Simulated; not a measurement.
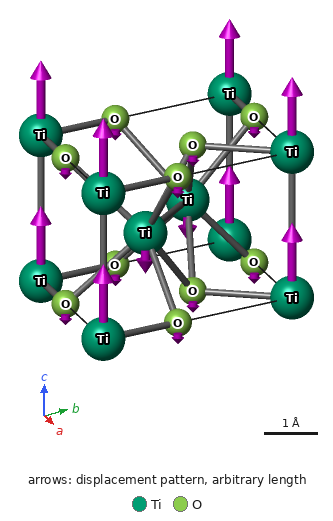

One vibrational mode of a crystal of TiO at the zone centre. Displacements are drawn as purple arrows; their common scale and sign are arbitrary. Style: ball-and-stick. Shown: the cell of the calculation, slightly off an axis.

Theory: DFT PBEsol, scalar-relativistic, plane waves, PAW. Set-up: plane-wave cutoff 420 eV; k-point mesh 12 × 12 × 16; occupations gaussian; smearing width 0.15 eV; no spin polarisation.

### What mode is this, and where does it lie in the spectrum?

This is the A₂″ mode at 253 cm⁻¹, the lowest optical level, infrared-active by symmetry. The Ti (1a) sublattice moves against the Ti (2d) and O sublattices, along c; it mainly bends the Ti–Ti, O–Ti bonds; the kinetic energy is shared as Ti 98 %, O 2 %. The crystal is a metal, so free carriers screen the infrared response.

Timing: the PBEsol phonon run behind this took 7.4 min of wall time on 2 threads of Arm Neoverse V2, with a peak memory of 1.3 GiB. The host was shared with other jobs. The program was a development build.
